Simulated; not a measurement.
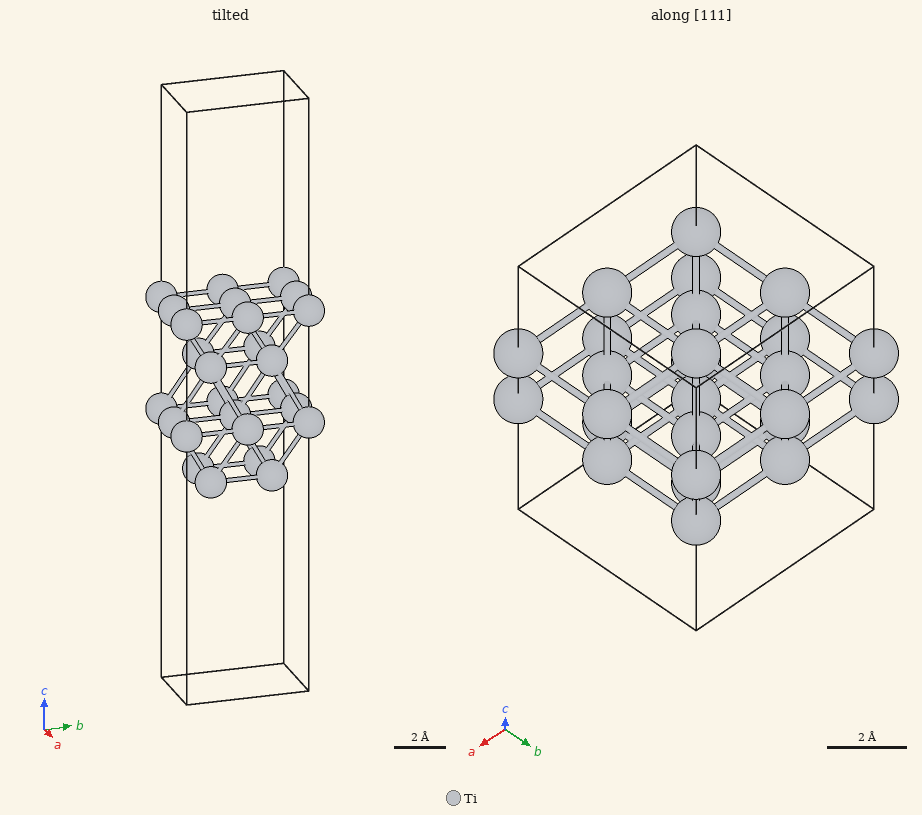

We look at a ball-and-stick model of the crystal slightly off an axis and along [111]. Thin lines show the simulation cell, with boundary atoms drawn in all their periodic places. Cell: a = 5.534 Å, b = 5.534 Å, c = 23.777 Å, α = 90.00°, β = 90.00°, γ = 109.47°.

Caption:

The element is titanium. The cell holds 16 atoms. Numbers of contacts at bonding distance: Ti 6 to 8 (mean 7.0). Some metal-metal contacts may not be counted. The contacts within bonding distance build Ti layers parallel to (001).

It derives from a structure based on an entry of the Crystallography Open Database, from which, or from its relaxed cell, a slab was cut. The atoms were relaxed in a fixed cell with the program, DFT PBE+D3(BJ), scalar-relativistic, plane waves, PAW, but for eight held in place.

Cost: a run of the PBE+D3(BJ) relaxation behind this (16 atoms in its input) took 1.8 min of wall time on 4 threads of Arm Neoverse V1, with a peak memory of 2.1 GiB. The host was shared with other jobs. The program was a development build.
